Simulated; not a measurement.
Consider this structure.

```
CELL_PARAMETERS angstrom
2.89308 0.00000 0.00000
0.00000 2.89308 0.00000
0.00000 0.00000 2.89308
ATOMIC_POSITIONS crystal
Al 0.00000 0.00000 0.00000
Ni 0.50000 0.50000 0.50000
```

What does this file describe?

Answer. The stoichiometry is AlNi. The space group is Pm-3m (No. 221); the lattice is primitive cubic. Its structure type: caesium chloride (CsCl, B2) type. Content of the cell: 1 Al, 1 Ni (Z = 1). Each Al is bonded to eight Ni in a cubic arrangement at 2.51 Å. Each Ni atom is coordinated by eight Al in a cubic arrangement at 2.51 Å. The bonds build a three-dimensional framework.

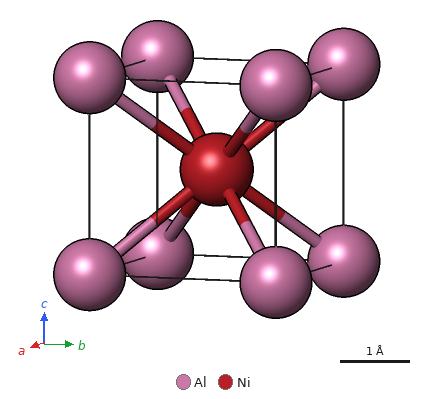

The figure gives a ball-and-stick picture of the atoms, viewed slightly off an axis. The wireframe shows the conventional unit cell.

It goes back to a structure as deposited in the Crystallography Open Database. Earlier steps of the study may have refined or changed the cell and positions. An electronic-structure calculation with the program was run on it.

The PBE phonon run behind this needed 49 s of wall time on 2 threads of Arm Neoverse V2, with a peak memory of 0.86 GiB. Command: `dft run input.yaml --threads 2 --pin off --max-ram 5120MiB --backend cpu --events-out ev --progress --plain --runs-dir out`. The host was shared, and the program was a development build.
